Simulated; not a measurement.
**Rb2MnF6: density, localisation and related maps**

The calculation's input:

```
crystal:
  lattice:
    - [0.0, 4.3372364208, 4.3372364208]
    - [4.3372364208, 0.0, 4.3372364208]
    - [4.3372364208, 4.3372364208, 0.0]
  atoms:
    - { symbol: Rb, position: [0.25, 0.25, 0.25] }
    - { symbol: Rb, position: [0.75, 0.75, 0.75] }
    - { symbol: Mn, position: [0.0, 0.0, 0.0], spin: 2.62 }
    - { symbol: F, position: [0.7889248067, 0.2110751933, 0.2110751933] }
    - { symbol: F, position: [0.2110751933, 0.7889248067, 0.2110751933] }
    - { symbol: F, position: [0.2110751933, 0.7889248067, 0.7889248067] }
    - { symbol: F, position: [0.7889248067, 0.2110751933, 0.7889248067] }
    - { symbol: F, position: [0.2110751933, 0.2110751933, 0.7889248067] }
    - { symbol: F, position: [0.7889248067, 0.7889248067, 0.2110751933] }
basis:
  ecutwfc: 420
kpoints:
  mp_grid: { grid: [6, 6, 6] }
hamiltonian:
  xc: pbe
scf:
  occupations: { method: gaussian, width: 0.02 }
output:
  forces: true
  stress: true
  eigenvalues: true
  populations: true
  write_density: true
  write_potential: true
  elf: true
  volumetric_format: npy
magnetization:
  spin_polarized: true
relax:
  adjacent_minimum: "off"
  f_tol: 0.01
  max_steps: 80
  cell: { stress_tol: 0.05 }
```

Run with:

```sh
dft run input.yaml --threads 1 --pin off --max-ram 2560MiB --backend cpu --events-out ev --progress --plain --runs-dir out
```

Below, planes, directions and counts refer to the conventional cell (a = 8.71 Å, b = 8.71 Å, c = 8.71 Å, α = 90.00°, β = 90.00°, γ = 90.00°).

The fields are those of the run's last geometry, not of the input's.

Space group Fm-3m; started from the database_225 prototype, which need not be the ambient phase; spin-polarised.

These are results of DFT PBE, scalar-relativistic, plane waves, PAW, not measurements.

The density is the valence pseudo-density of a PAW calculation; it isn't the true density close to the nuclei.

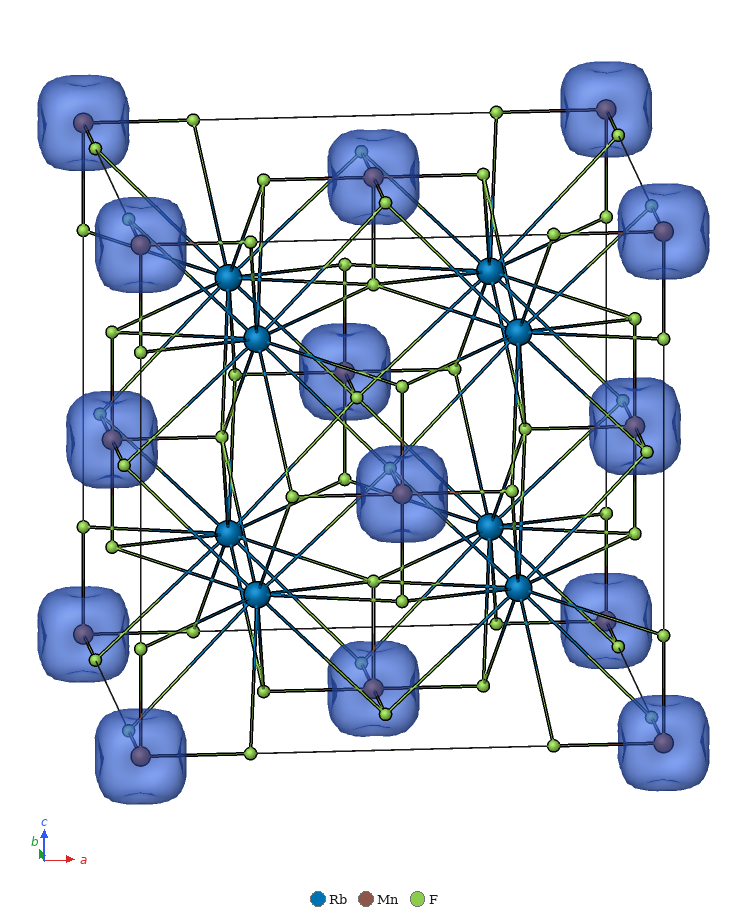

Figure 1. Isosurface of the spin density at +0.2 e/Å³ (blue), seen at an oblique angle. Sticks mark near contacts.

Q: Where is the spin, and how is it ordered?

A: The largest spin moments sit on Mn: +2.4 μB (×4) in one cell of 36 atoms: parallel main moments, as the calculation's own cell holds one site of this kind. The cell of the calculation (9 atoms) carries 3.0 μB of net spin moment.

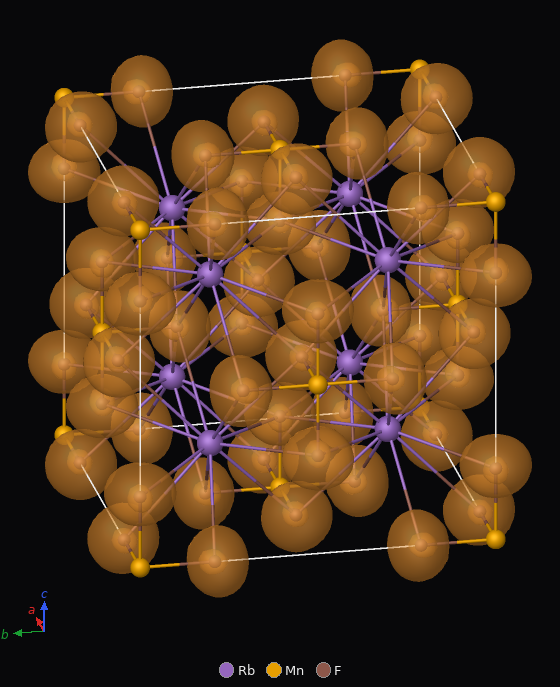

Figure 2. Isosurface of the ELF at 0.7 (orange), seen at an oblique angle. Only the valence region is drawn (cores and ρ < 0.01 e/Å³ removed). Sticks mark near contacts.

Q: Identify the bonds, lone pairs and shells in this picture.

A: The ELF exceeds this value in 24 regions wrapped around F (the valence shell of each), counted in one cell of 36 atoms. Regions shared between cells count once.


Mn–F (1.83 Å): the ELF peaks at about 0.80 in the valence shell of F, 0.6 Å from its nucleus, and is about 0.20 at the midpoint: no localised pair shows between them. Rb–F (3.10 Å): the ELF is about 0 at the midpoint; a closed-shell, largely ionic contact.

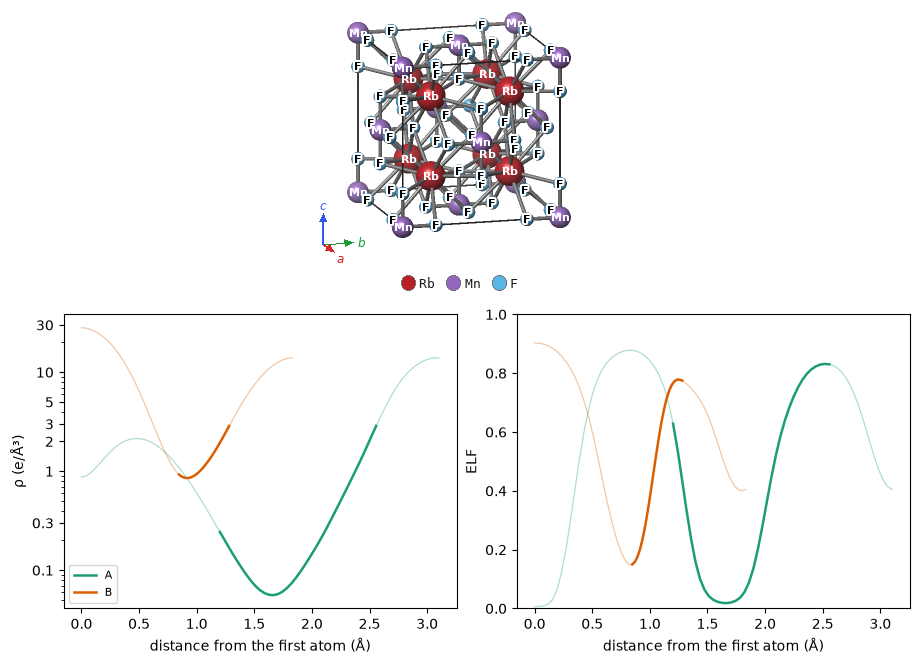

Figure 3. Valence charge density (pseudo) and electron localisation function along straight lines between neighbouring atoms. Thin, pale parts lie inside the atomic spheres. The structure is drawn too.

Q: Which curve belongs to which contact (Mn–F and Rb–F)? The first atom named is at distance zero.

A: Curve A: Rb–F (3.10 Å): ρ at the midpoint is about 0.06 e/Å³; the ELF is about 0 at the midpoint; a closed-shell, largely ionic contact. Curve B: Mn–F (1.83 Å): the density is about 0.85 e/Å³ at the midpoint; the ELF peaks at about 0.80 in the valence shell of F, 0.6 Å from its nucleus, and is about 0.20 at the midpoint: no localised pair shows between them.

Q: Does the calculation give a band gap?

A: It is gapped, with a Kohn–Sham gap of 2.7 eV at the computed k-points, an upper bound to the gap of this method.

Timing: the PBE cell relaxation behind this (9 atoms in its input) took 2.1 min of wall time on one thread of Arm Neoverse V2, with a peak memory of 0.57 GiB. The host was shared, so the time is rough. The program was a development build.
